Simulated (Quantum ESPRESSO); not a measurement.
# Single-point calculation of Ta

The run: single-point calculation of Ta (Im-3m, 1 atom in the cell). Method and program: Kohn-Sham DFT of a periodic cell, r2SCAN, SG15 PBE 1.2, no spin polarisation (Quantum ESPRESSO 7.5).

The structure derives from an entry of the Crystallography Open Database. The volume is scaled by 1.04.

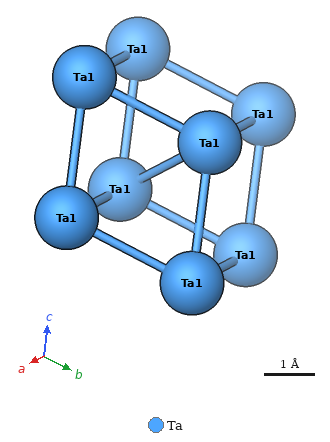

*The input geometry (ball-and-stick view of the cell of the calculation, seen slightly off an axis; atoms are numbered from 1 in the order of the input). An atom can appear more than once, as a periodic image.*

Input
```
&CONTROL
  calculation = 'scf'
  prefix = 'pwscf'
  outdir = './tmp'
  pseudo_dir = './pseudo'
  tstress = .true.
  disk_io = 'nowf'
/
&SYSTEM
  ibrav = 0
  nat = 1
  ntyp = 1
  ecutwfc = 75
  nbnd = 21
  input_dft = 'r2scan'
  occupations = 'smearing'
  smearing = 'fd'
  degauss = 0.00367493
  nosym = .true.
  nr1 = 32
  nr2 = 32
  nr3 = 32
/
&ELECTRONS
  conv_thr = 1d-08
  electron_maxstep = 120
  mixing_beta = 0.5
/
ATOMIC_SPECIES
Ta   180.9479 Ta_ONCV_PBE-1.2.upf
CELL_PARAMETERS angstrom
  -1.6730098603    1.6730098603    1.6730098603
   1.6730098603   -1.6730098603    1.6730098603
   1.6730098603    1.6730098603   -1.6730098603
ATOMIC_POSITIONS crystal
Ta     0.0000000000    0.0000000000    0.0000000000
K_POINTS automatic
8 8 8 0 0 0
```

Run on 2 threads of Intel Xeon @ 2.90GHz (Ice Lake), 128 GiB of memory available, shared host.

Launch command:
```bash
OMP_NUM_THREADS=1 mpirun -n 2 pw.x -nk 2 -in pw.in > pw.out
```

Output
```
This program is part of the open-source Quantum ESPRESSO suite
     for quantum simulation of materials; please cite
         "P. Giannozzi et al., J. Phys.:Condens. Matter 21 395502 (2009);
         "P. Giannozzi et al., J. Phys.:Condens. Matter 29 465901 (2017);
         "P. Giannozzi et al., J. Chem. Phys. 152 154105 (2020);
          URL
     in publications or presentations arising from this work. More details at

     IMPORTANT: XC functional enforced from input :
     Exchange-correlation= R2SCAN
                           (   0   0   0   0   0 497 498)
     Any further DFT definition will be discarded
     Please, verify this is what you really want

     K-points division:     npool     =       2
     Subspace diagonalization in iterative solution of the eigenvalue problem:
     a serial algorithm will be used

     G-vector sticks info
     --------------------
     sticks:   dense  smooth     PW     G-vecs:    dense   smooth      PW
     Sum         673     673    241                11033    11033    2347

     Using Slab Decomposition

     bravais-lattice index     =            0
     lattice parameter (alat)  =       5.4759  a.u.
     unit-cell volume          =     126.4015 (a.u.)^3
     number of atoms/cell      =            1
     number of atomic types    =            1
     number of electrons       =        27.00
     number of Kohn-Sham states=           21
     kinetic-energy cutoff     =      75.0000  Ry
     charge density cutoff     =     300.0000  Ry
     scf convergence threshold =      1.0E-08
     mixing beta               =       0.5000
     number of iterations used =            8  plain     mixing
     Exchange-correlation= R2SCAN
                           (   0   0   0   0   0 497 498)

     celldm(1)=   5.475931  celldm(2)=   0.000000  celldm(3)=   0.000000
     celldm(4)=   0.000000  celldm(5)=   0.000000  celldm(6)=   0.000000

     crystal axes: (cart. coord. in units of alat)
               a(1) = (  -0.577350   0.577350   0.577350 )
               a(2) = (   0.577350  -0.577350   0.577350 )
               a(3) = (   0.577350   0.577350  -0.577350 )

     reciprocal axes: (cart. coord. in units 2 pi/alat)
               b(1) = ( -0.000000  0.866025  0.866025 )
               b(2) = (  0.866025 -0.000000  0.866025 )
               b(3) = (  0.866025  0.866025  0.000000 )

     PseudoPot. # 1 for Ta read from file:
     Ta_ONCV_PBE-1.2.upf
     Pseudo is Norm-conserving, Zval = 27.0
     Generated using ONCVPSP code by D. R. Hamann
     Using radial grid of  602 points,  8 beta functions with:
                l(1) =   0
                l(2) =   0
                l(3) =   1
                l(4) =   1
                l(5) =   2
                l(6) =   2
                l(7) =   3
                l(8) =   3

     atomic species   valence    mass     pseudopotential
     Ta               27.00   180.94790     Ta( 1.00)

     No symmetry found

   Cartesian axes

     site n.     atom                  positions (alat units)
         1        Ta     tau(   1) = (   0.0000000   0.0000000   0.0000000  )

     number of k points=   260  Fermi-Dirac smearing, width (Ry)=  0.0037

     Number of k-points >= 100: set verbosity='high' to print them.

     Dense  grid:    11033 G-vectors     FFT dimensions: (  32,  32,  32)

     WARNING: libxc functional with ID  497 depends
      on external parameters: check the user_guide of
      QE if you need to modify them or to check their
      default values.

     WARNING: libxc functional with ID  498 depends
      on external parameters: check the user_guide of
      QE if you need to modify them or to check their
      default values.

     Initial potential from superposition of free atoms

     starting charge      26.9106, renormalised to      27.0000
     Starting wfcs are random

     Self-consistent Calculation

     iteration #  1     ecut=    75.00 Ry     beta= 0.50
     Davidson diagonalization with overlap
     ethr =  1.00E-02,  avg # of iterations =  8.9

     total energy              =    -495.16472491 Ry
     estimated scf accuracy    <      53.84794412 Ry

     iteration #  2     ecut=    75.00 Ry     beta= 0.50
     Davidson diagonalization with overlap
     ethr =  1.00E-02,  avg # of iterations =  1.0

     total energy              =    -495.38591055 Ry
     estimated scf accuracy    <      17.15989643 Ry

     iteration #  3     ecut=    75.00 Ry     beta= 0.50
     Davidson diagonalization with overlap
     ethr =  1.00E-02,  avg # of iterations =  1.0

     total energy              =    -495.39741767 Ry
     estimated scf accuracy    <       0.16285852 Ry

     iteration #  4     ecut=    75.00 Ry     beta= 0.50
     Davidson diagonalization with overlap
     ethr =  6.03E-04,  avg # of iterations =  1.1

     total energy              =    -495.39827093 Ry
     estimated scf accuracy    <       0.00349990 Ry

     iteration #  5     ecut=    75.00 Ry     beta= 0.50
     Davidson diagonalization with overlap
     ethr =  1.30E-05,  avg # of iterations =  2.2

     total energy              =    -495.39829581 Ry
     estimated scf accuracy    <       0.00013923 Ry

     iteration #  6     ecut=    75.00 Ry     beta= 0.50
     Davidson diagonalization with overlap
     ethr =  5.16E-07,  avg # of iterations =  2.3

     total energy              =    -495.39829938 Ry
     estimated scf accuracy    <       0.00005880 Ry

     iteration #  7     ecut=    75.00 Ry     beta= 0.50
     Davidson diagonalization with overlap
     ethr =  2.18E-07,  avg # of iterations =  1.0

     total energy              =    -495.39829969 Ry
     estimated scf accuracy    <       0.00000778 Ry

     iteration #  8     ecut=    75.00 Ry     beta= 0.50
     Davidson diagonalization with overlap
     ethr =  2.88E-08,  avg # of iterations =  1.0

     total energy              =    -495.39829974 Ry
     estimated scf accuracy    <       0.00000036 Ry

     iteration #  9     ecut=    75.00 Ry     beta= 0.50
     Davidson diagonalization with overlap
     ethr =  1.35E-09,  avg # of iterations =  1.0

     End of self-consistent calculation

     Number of k-points >= 100: set verbosity='high' to print the bands.

     the Fermi energy is    27.9901 ev

!    total energy              =    -495.39829974 Ry
     estimated scf accuracy    <          2.0E-09 Ry
     smearing contrib. (-TS)   =      -0.00079487 Ry
     internal energy E=F+TS    =    -495.39750488 Ry

     The total energy is F=E-TS. E is the sum of the following terms:
     one-electron contribution =    -137.86679077 Ry
     hartree contribution      =     101.44492970 Ry
     xc contribution           =     -39.40018262 Ry
     ewald contribution        =    -419.57546120 Ry

     convergence has been achieved in   9 iterations

     Computing stress (Cartesian axis) and pressure

          total   stress  (Ry/bohr**3)                   (kbar)     P=     -177.58
  -0.00120717   0.00000002  -0.00000000         -177.58        0.00       -0.00
   0.00000002  -0.00120713  -0.00000002            0.00     -177.57       -0.00
  -0.00000000  -0.00000002  -0.00120717           -0.00       -0.00     -177.58

=------------------------------------------------------------------------------=
   JOB DONE.
=------------------------------------------------------------------------------=
```

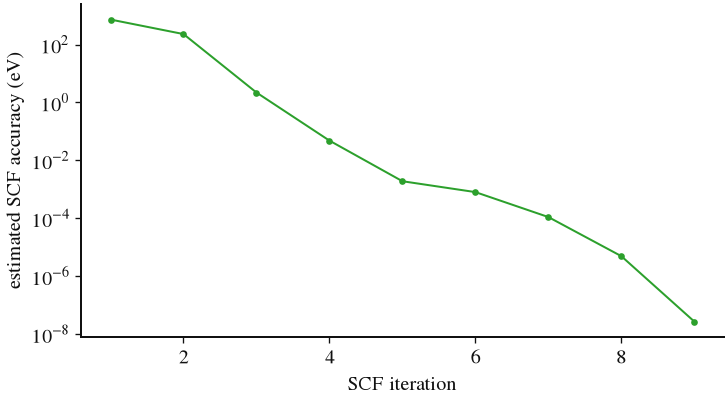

*Convergence of the self-consistent field: estimated SCF accuracy against the iteration.*

The field takes 9 iterations in all.

Results in brief

| quantity | value |
| --- | --- |
| outcome | converged |
| space group (tolerance 0.01 Å) | Im-3m (229) |
| electrons treated | 27 |
| free energy | −6740.2372 eV |
| Fermi energy | 27.990 eV |
| gap on the k-point mesh | none (metallic) |
| pressure | −17.76 GPa |
| wall time | 97 s (CPU time 3.2 min) |
| peak memory | 0.22 GiB |

Remarks

Further notes kept with the run: potentials made for another functional. Points of doubt noted for this run: coarse mesh; potentials made for another functional. Spin–orbit coupling is left out, which matters for Ta. The cell is under a tension of 17.8 GPa at this level, so it is not at its volume of zero pressure.
